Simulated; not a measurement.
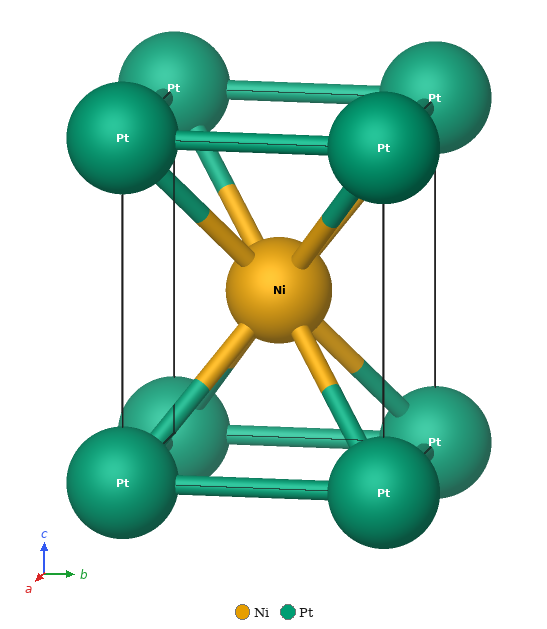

Shown here is a ball-and-stick view of the crystal, taken slightly off an axis. The wireframe shows the conventional unit cell.

Size of the cell: a = 2.710 Å, b = 2.710 Å, c = 3.578 Å, α = 90.00°, β = 90.00°, γ = 90.00°.

Contacts drawn as bonds: Ni–Ni up to 3.00 Å, Ni–Pt up to 2.94 Å, Pt–Pt up to 3.00 Å (cut-off distances).

**Read off the composition.**

NiPt. The cell holds 1 Ni, 1 Pt, counting shared atoms by their share.

**Name the space group.**

P4/mmm (No. 123), with Ni on 1d and Pt on 1a.

**Give the prototype.**

CuAu (L1₀) type.

**Describe the bonded network.**

The bonds build a three-dimensional framework.

The structure comes from a structure listed in the Materials Project. Earlier steps of the study may have refined or changed the cell and positions. The program was used for an electronic-structure calculation on it.

Timing: the PBE single point behind this (2 atoms in its input) took 6.4 s on one thread of Intel Xeon Platinum 8259CL (Skylake/Cascade Lake), with a peak memory of 0.37 GiB. The host was shared, so the time is rough. The program was a development build.
